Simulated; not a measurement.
**Geometry relaxation of TiSi6 (part 3 of 3)**

TiSi6 (slab, 7 atoms in the cell); DFT PBEsol, scalar-relativistic, plane waves, PAW, spin-polarised; cutoff 420 eV, 8×8×1 k-mesh, Gaussian smearing of 0.05 eV, collinear spins. The structure derives from an entry of the Crystallography Open Database. The input holds or restrains some coordinates. It belongs to a series of runs on one base structure; here: Ti put at a bridge Si-Si site.

Geometry of the input (Å; fractional positions):
```
3.8417  0.0000  0.0000
0.0000  3.8417  0.0000
0.0000  0.0000  25.7913
Si 0.0000  0.5000  0.3296
Si 0.0000  0.0000  0.3822
Si 0.5000  0.0000  0.4349
Si 0.5000  0.5000  0.4873
Si 0.0000  0.5000  0.5400
Si 0.0000  0.0000  0.5916
Ti 0.5000  0.0000  0.6661
```

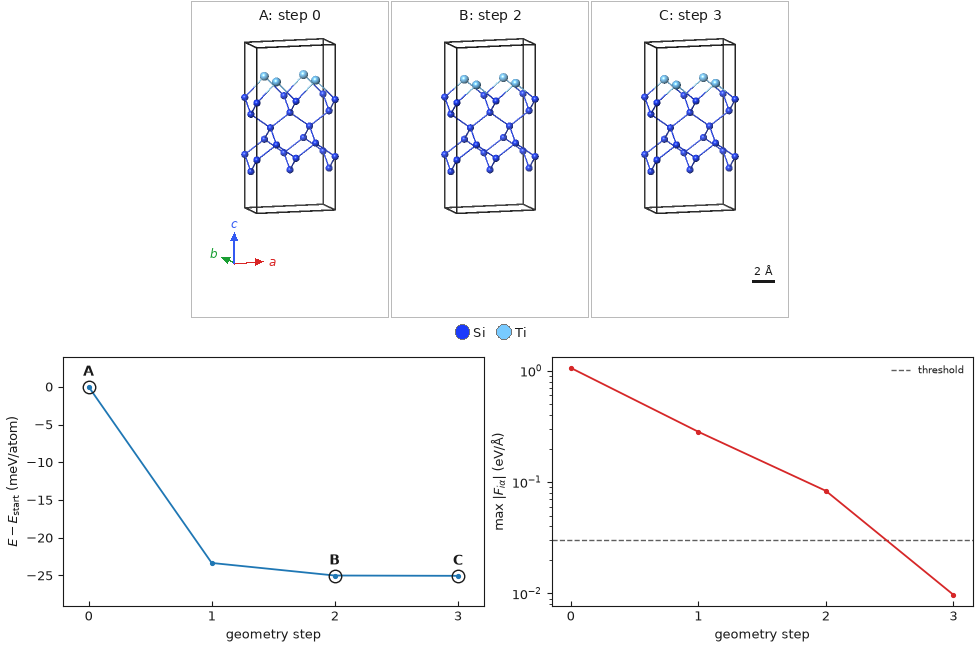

*Frames of the restrained relaxation (ball-and-stick view of the 2 × 1 repeat of the cell, with the vacuum cut short, seen slightly off an axis) above the curves, on which the letters mark them (the first geometry is step 0 here and step 1 in the log).*

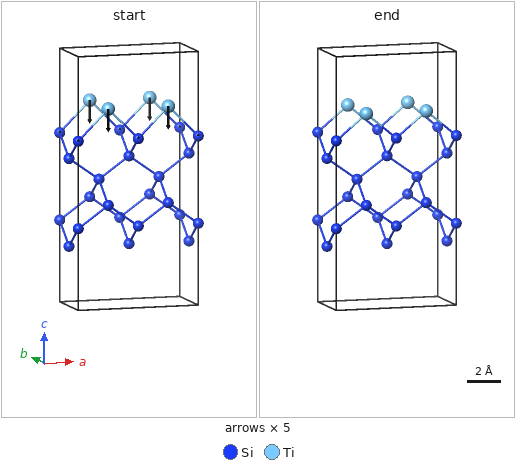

*Before (left) and after (right) the restrained relaxation, at one scale (ball-and-stick view of the 2 × 1 repeat of the cell, with the vacuum cut short, seen slightly off an axis). The black arrows give the displacements, magnified 5 times.*

The largest move is that of Ti7, 0.29 Å. Largest moves by element: Ti 0.29 Å, Si 0.03 Å. The cell doesn't change. Among the contacts that change: Si6–Ti7 2.716 → 2.500 Å, Si5–Si6 2.337 → 2.352 Å, Si4–Si5 2.354 → 2.358 Å. Among the angles that change: Ti7–Si6–Ti7 90.0° → 100.4°, Si6–Ti7–Si6 90.0° → 100.4°, Si5–Si6–Ti7 113.8° → 111.7°. After 3 geometry steps the energy has fallen by 25.0 meV per atom. Largest force component left free by the constraints: 1.1 eV/Å at the start, 0.0097 eV/Å at the end. (Atoms are counted from 1 in the order of the input.)

```
WARN: The output density's exchange-correlation potential varies sharply where the density is thin. Do not read a vacuum level from v_tot or v_xc, or from such a field of the output density. On a cell that repeats whose density bears no net charge and no dipole along the vacuum's axis use v_es (v_loc + v_h of the components); under efield.dipole_correction with no amplitude use v_es + v_field, which holds any external_charges[].barrier, or the levels of the report's work_function block, which leave it out; under a non-zero efield.amplitude the vacuum is tilted and has no level; on a cell that repeats and bears such a dipole with no correction it is tilted too, and efield.dipole_correction with no amplitude gives each side of its ramp a level where efield: is served; in a cell that repeats whose density bears a net charge (total_charge, or a fill off its count) it is curved and has none; of a slab under crystal.periodic whose density bears no net charge use v_es, which has a level on each side, short of where the two are joined; of another it falls or rises all the way out and has none; of a slab beside external_charges read slab_vacuum_level instead, which it has where they leave it neutral. The grid or the basis barely resolves most such structure, and the values can differ between equally converged runs; as a rule a tighter scf.convergence.dr2_threshold does not remove it. Where the density itself ripples (under the LDA too) a higher basis.ecutwfc lessens it. The files hold the spikes' plane waves up to the density's cutoff. Files: v_tot_of_output_density and the like, and their columns of v_z.tsv (output.write_potential); v_xc_of_output_density and the like, and their columns of v_comp_z.tsv (output.write_potential_components). Measured: with its Gaussian average of σ = 0.25 Å subtracted twice, the exchange-correlation potential is over 0.1 eV at 72 of the grid points where the equally averaged density (valence and model cores) is under 1e-3 e/Å³, and 0.275 eV at the most among them, at an averaged density of 4.8e-9 e/Å³. The input density's (outcome.potential() and, of a run that writes arrays, v_tot and v_xc) is over 0.1 eV, so measured, at 10 points of its own thin density, 0.229 eV at the most. See output.write_potential in the manual, Limitations
SCF converged after 9 iterations
Magnetization: 1.8630 μB (18.9315 up, 17.0685 down)
Absolute magnetization: 2.1487 μB (∫|ρ↑−ρ↓|, with the PAW one-centre terms)
Spin contamination: 0.0995 ħ² per cell (⟨S²⟩ above its minimum at these occupations)
Per-site moments (μB) at R_I (Å): [(-0.014751510247645818, 0.9704316149890918), (-0.0069161881079262185, 0.9704316149890918), (-0.007577919190492735, 0.967816304025414), (-0.0034664099933604145, 0.967816304025414), (0.008076739625288928, 0.9700288906316098), (-0.03517528633902897, 0.9700288906316098), (1.1717598838387902, 1.0311255604785632)]
Free energy (F): -6197.577788 eV
Harris-Foulkes:  -6197.577789 eV  (|F-HF|=8.99e-8)
Internal energy: -6197.571667 eV  (E = F + TS)
E sigma→0 (E₀):  -6197.574728 eV
Entropy (-TS):   -0.006121 eV (-0.874 meV/atom)
Fermi energy:    -0.166938 eV
Dipole field:    D = 0.084004 V/Å  (p = 0.176711 e·Å, saw-weighted, corrected)
Work function:   Φ+ = 3.2557 eV   Φ− = 5.4223 eV
Levels:          The Fermi level and band energies are counted from a zero that moves with the ramp; work functions are not
--- Per-component energies (eV) ---
  E_band       = -436.315377
  E_kinetic    = 504.784470
  E_local      = -13546.202432  (includes V_loc(G=0)·N_el)
  E_nonlocal   = 170.188859
  E_hartree    = 6508.617602
  E_xc         = -418.229054
  E_vxc        = -393.626421  (∫ρ·V_xc dr)
  E_paw        = -4016.701081  (= ΣΔE_a)
  E_vpaw       = -186.552995  (= ΣTr[D̂ρ^β])
  E_aug_tail   = 0.000152  (compensation charges beyond the density's cutoff)
  E_efield     = 0.007422  (sawtooth field / dipole correction)
  E_vefield    = -2.157426  (∫n·V_field dr)
  E_ewald      = 4599.633647
  E_core_change = 0.328748  (= ΣΔE_core)
  E_smearing   = -0.006121  (= −TS)
  E_closure    = -0.000000  (closes the sum)
  Σ components = -6197.577788   (vs F -6197.577788, Δ=0.00e0)
--- Forces (eV/Å), atoms counted from 1 ---
  atom   1  Si     0.00000000     0.00000000     0.15387200
  atom   2  Si     0.00000000     0.00000000    -0.12235591
  atom   3  Si     0.00000000     0.00000000    -0.03760260
  atom   4  Si     0.00000000     0.00000000     0.00753448
  atom   5  Si     0.00000000     0.00000000    -0.00811375
  atom   6  Si     0.00000000     0.00000000    -0.00316578
  atom   7  Ti     0.00000000     0.00000000     0.00974012
  max |Σ_I F_I| component: 9.14e-5 eV/Å
--- Band table (eV; the first three rows and the last of 50) ---
  k-point 0 ↑: bands = ["-57.7392", "-34.3073", "-34.0549", "-34.0189", "-11.6082", "-10.4372", "-8.7223", "-6.5842", "-4.3626", "-2.5855", "-2.5403", "-2.5060", "-1.6940", "-1.5902", "-1.5277", "-0.6901", "-0.6405", "-0.4986", "-0.3232", "0.3556", "0.4109", "0.5991", "0.9964", "1.1356", "1.8185", "2.0752"]
  k-point 1 ↑: bands = ["-57.7391", "-34.3100", "-34.0547", "-34.0187", "-11.4749", "-10.3139", "-8.5845", "-6.6405", "-4.4900", "-3.4163", "-2.6995", "-2.4392", "-2.1954", "-1.5707", "-1.5214", "-1.1869", "-0.6842", "-0.3565", "-0.2993", "0.3236", "0.3429", "0.6368", "1.2921", "1.9189", "1.9578", "2.6330"]
  k-point 2 ↑: bands = ["-57.7388", "-34.3163", "-34.0541", "-34.0183", "-11.0840", "-9.9717", "-8.1916", "-6.9890", "-5.2270", "-4.2012", "-3.4954", "-2.9098", "-2.1500", "-1.6666", "-1.3444", "-1.1526", "-0.7026", "-0.5329", "-0.1845", "0.0713", "0.1910", "0.7512", "1.6681", "2.1721", "2.4021", "2.8437"]
  k-point 24 ↓: bands = ["-56.5231", "-32.9695", "-32.9216", "-32.8517", "-7.8312", "-7.8014", "-7.7834", "-7.5900", "-7.1946", "-6.6554", "-3.5285", "-3.5104", "-3.4721", "-3.2217", "-2.1471", "-1.8964", "-0.8639", "-0.7646", "0.0763", "0.5764", "1.2034", "1.6643", "1.7477", "2.0369", "2.0615", "2.5338"]
--- Relaxed structure (4 steps of the walk, 4 accepted, 0 SCFs on fresh bases) ---
  F+E_penalty+E_count = -6197.57778843 eV   max|allowed force component| = 9.740e-3 eV/Å
  atoms:
    - { symbol: Si, position: [0.0, 0.5, 0.3295690084] }
    - { symbol: Si, position: [0.0, 0.0, 0.3822322752] }
    - { symbol: Si, position: [0.5, 0.0, 0.4348955421] }
    - { symbol: Si, position: [0.5, 0.5, 0.4871318699041653] }
    - { symbol: Si, position: [0.0, 0.5, 0.5401582398033892] }
    - { symbol: Si, position: [0.0, 0.0, 0.5927559143684621] }
    - { symbol: Ti, position: [0.5, 0.0, 0.6547778276677264] }
--- Löwdin populations: 7 sites ---
  site symbol       q [e]    m [muB]
     0     Si      3.9648    -0.0463
     1     Si      3.9749    -0.0077
     2     Si      3.9304    -0.0168
     3     Si      3.9450    -0.0029
     4     Si      3.9294     0.0384
     5     Si      4.4022    -0.1150
     6     Ti     11.4785     1.9161
  spilling = 0.010412 (of n_electrons = 36.000000)
```

### File populations.tsv
```
# site	symbol	l	j	q_up	q_dn
# orbitals = lowdin
# n_electrons = 36.000000
# spilling = 0.010412
0	Si	0_3S	-	0.780294	0.785113
0	Si	1_3P	-	1.178967	1.220450
1	Si	0_3S	-	0.598000	0.597592
1	Si	1_3P	-	1.385590	1.393672
2	Si	0_3S	-	0.603050	0.602221
2	Si	1_3P	-	1.353746	1.371410
3	Si	0_3S	-	0.606842	0.605976
3	Si	1_3P	-	1.364166	1.367982
4	Si	0_3S	-	0.615838	0.598462
4	Si	1_3P	-	1.368068	1.347027
5	Si	0_3S	-	0.667759	0.674623
5	Si	1_3P	-	1.475829	1.583978
6	Ti	0_3S	-	0.977337	0.978933
6	Ti	0_4S	-	0.495624	0.297630
6	Ti	1_3P	-	2.992654	2.992582
6	Ti	2_3D	-	2.231708	0.512048
```

### Trajectory as extended XYZ (Å, eV, eV/Å), 4 frames, from step=1 to step=4
```
7
Lattice="3.8417 0.0000 0.0000 0.0000 3.8417 0.0000 0.0000 0.0000 25.7913" Properties=species:S:1:pos:R:3:forces:R:3 step=1 energy=-6197.40248
Si    0.0000    1.9209    8.5000    0.0000   0.0000   0.1403
Si    0.0000    0.0000    9.8583    0.0000   0.0000  -0.1004
Si    1.9209    0.0000   11.2165    0.0000   0.0000  -0.0487
Si    1.9209    1.9209   12.5668    0.0000   0.0000  -0.1018
Si    0.0000    1.9209   13.9273    0.0000   0.0000   0.0517
Si    0.0000    0.0000   15.2590    0.0000   0.0000   1.0626
Ti    1.9209    0.0000   17.1790    0.0000   0.0000  -1.0034
7
Lattice="3.8417 0.0000 0.0000 0.0000 3.8417 0.0000 0.0000 0.0000 25.7913" Properties=species:S:1:pos:R:3:forces:R:3 step=2 energy=-6197.56585
Si    0.0000    1.9209    8.5000    0.0000   0.0000   0.1450
Si    0.0000    0.0000    9.8583    0.0000   0.0000  -0.1099
Si    1.9209    0.0000   11.2165    0.0000   0.0000   0.0423
Si    1.9209    1.9209   12.5738    0.0000   0.0000  -0.0256
Si    0.0000    1.9209   13.9536    0.0000   0.0000  -0.0610
Si    0.0000    0.0000   15.2994    0.0000   0.0000   0.2836
Ti    1.9209    0.0000   16.9849    0.0000   0.0000  -0.2728
7
Lattice="3.8417 0.0000 0.0000 0.0000 3.8417 0.0000 0.0000 0.0000 25.7913" Properties=species:S:1:pos:R:3:forces:R:3 step=3 energy=-6197.57750
Si    0.0000    1.9209    8.5000    0.0000   0.0000   0.1541
Si    0.0000    0.0000    9.8583    0.0000   0.0000  -0.1218
Si    1.9209    0.0000   11.2165    0.0000   0.0000  -0.0243
Si    1.9209    1.9209   12.5647    0.0000   0.0000   0.0375
Si    0.0000    1.9209   13.9390    0.0000   0.0000  -0.0836
Si    0.0000    0.0000   15.2896    0.0000   0.0000   0.0457
Ti    1.9209    0.0000   16.8931    0.0000   0.0000  -0.0070
7
Lattice="3.8417 0.0000 0.0000 0.0000 3.8417 0.0000 0.0000 0.0000 25.7913" Properties=species:S:1:pos:R:3:forces:R:3 step=4 energy=-6197.57779
Si    0.0000    1.9209    8.5000    0.0000   0.0000   0.1539
Si    0.0000    0.0000    9.8583    0.0000   0.0000  -0.1224
Si    1.9209    0.0000   11.2165    0.0000   0.0000  -0.0376
Si    1.9209    1.9209   12.5637    0.0000   0.0000   0.0075
Si    0.0000    1.9209   13.9314    0.0000   0.0000  -0.0081
Si    0.0000    0.0000   15.2879    0.0000   0.0000  -0.0032
Ti    1.9209    0.0000   16.8875    0.0000   0.0000   0.0097
```

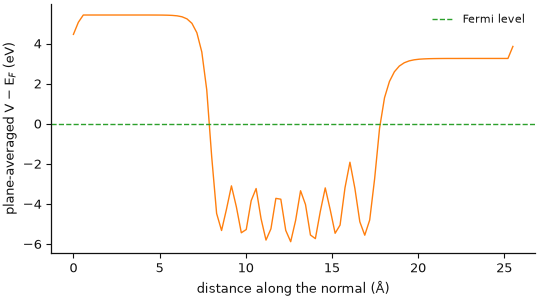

*Plane average of the electrostatic potential energy of an electron across the cell, from the Fermi level.*

The vacuum level lies 3.26 eV above the Fermi level on the upper side and 5.42 eV on the lower.

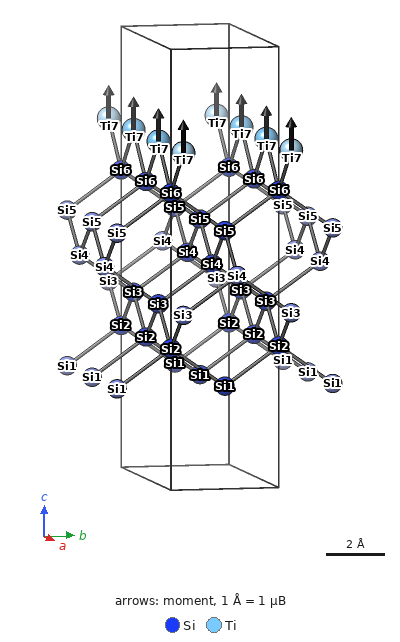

*Magnetic moments of the sites as black arrows (ball-and-stick view of the 2 × 1 repeat of the cell, with the vacuum cut short, seen slightly off an axis; neighbours outside the cell are drawn fainter; atoms are numbered from 1 in the order of the input); small moments hardly show. The run is collinear, so the axis drawn is arbitrary.*

Site moments: Ti7 (1.17 μB). They are counted near the atoms and needn't add up to the moment of the cell.

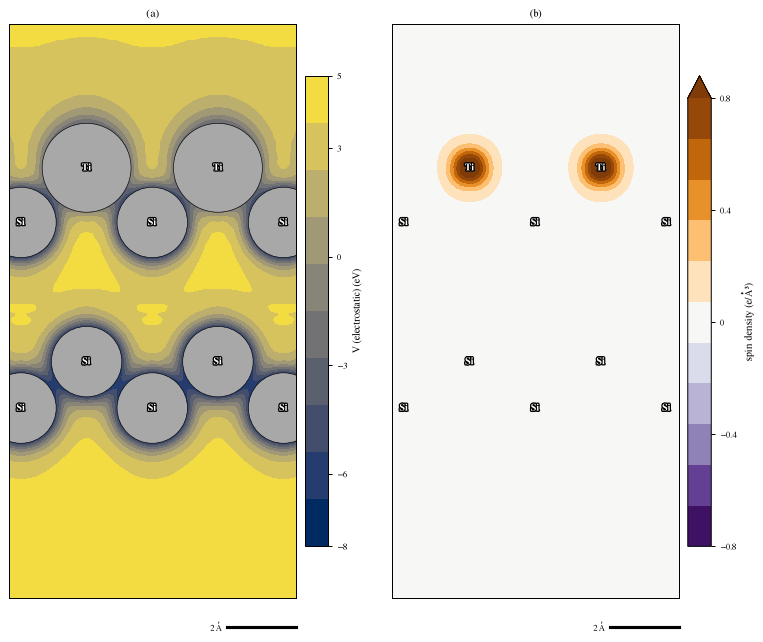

*(a) electrostatic potential (local pseudopotential plus Hartree) felt by an electron; (b) spin density (up minus down) on the (010) plane of the calculation cell, a cut from vacuum to vacuum. Grey discs, where drawn, cover atomic cores.*

The largest spin moments sit on Ti: +1.2 μB in one cell of 7 atoms: a single local moment. The cell of the calculation (7 atoms) carries 1.9 μB net. The plotted fields are those of the smooth pseudo-waves, so they aren't physical inside the PAW spheres.

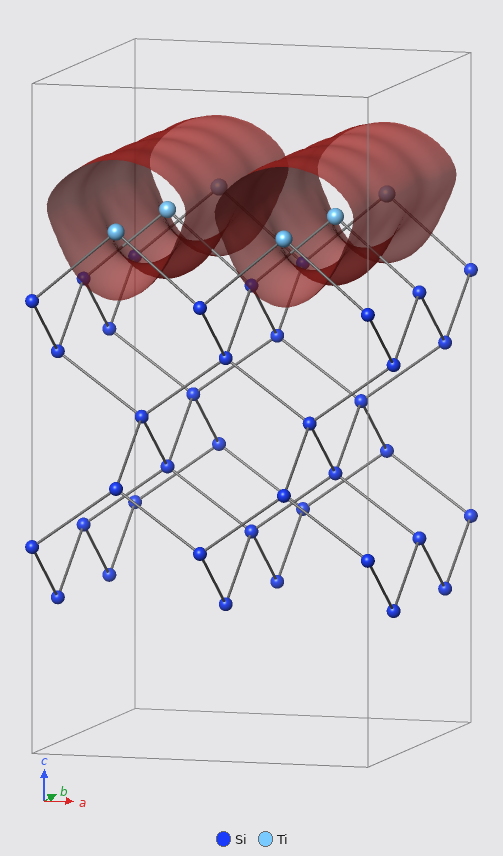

*Isosurface of the magnetisation density (up minus down) at +0.015 e/Å³ (red), seen slightly off an axis. Sticks mark near contacts.*

The largest spin moments sit on Ti: +1.2 μB in one cell of 7 atoms: a single local moment. The cell of the calculation (7 atoms) carries 1.9 μB net.

Run time: the PBEsol relaxation behind this (7 atoms in its input) took 67 s of wall time on 2 threads of Intel Xeon 6975P-C (Granite Rapids), with a peak memory of 0.89 GiB. The command was `dft run input.yaml --threads 2 --pin off --max-ram 5120MiB --backend cpu --events-out ev --progress --plain --runs-dir out`. The host was shared, so the time is rough. The program was a development build.
